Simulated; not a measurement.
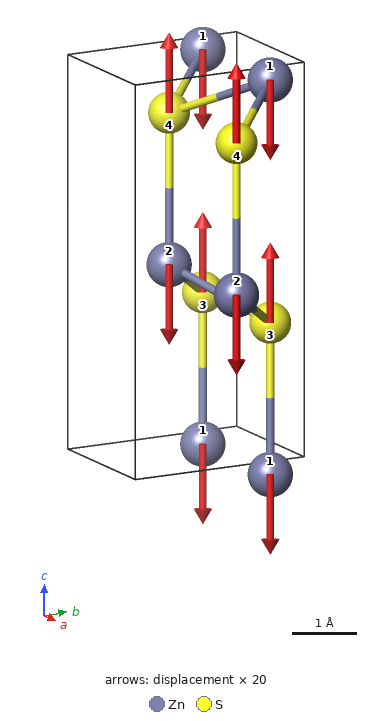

A symmetric starting cell of ZnS. The red arrows show how the atoms are displaced (without the part that the change of the cell carries along), magnified 20 times. Besides, the cell is strained by +5.8 % along c and +4.3 % across it (volume +15.1 %). A ball-and-stick model of the cell of the calculation, repeated 2 × 1 × 1 with one cell outlined, seen slightly off an axis.

All numbers below come from DFT PBEsol, scalar-relativistic, plane waves, PAW. (plane-wave cutoff 420 eV; k-point mesh 9 × 9 × 6; occupations gaussian; smearing width 0.02 eV; no spin polarisation)

Q: Describe the displacements and the computed response.

A: Atoms are displaced by 0.06 Å relative to the cell: S3 0.06 Å along +c, Zn2 0.06 Å along −c. No relaxation follows. The starting cell wasn't computed here and needn't be at equilibrium, so the pressure needn't be due to the change alone. The pressure is −7.9 GPa (not all of it need come from the change, since the unchanged cell can be under pressure at this level too). The principal stresses (compression positive) are −8.3 GPa along c and −7.7 GPa across it. The largest forces, 0.36 eV/Å, act on Zn1, Zn2, S3 and S4; on Zn1 it points along +c. The forces point straight back along the displacements (cosine −1.00). Some distances before and after: S–Zn 2.400 → 2.666 Å, S–Zn 2.314 → 2.380 Å. The space group stays P6_3mc (No. 186).

Time and hardware: the PBEsol single point behind this (4 atoms in its input) took 20 s of wall time on one thread (processor not recorded). Launch command: `dft run input.yaml --threads 1 --pin off --max-ram 1331MiB --backend cpu --events-out ev --progress --plain --runs-dir out`. The program was a development build.
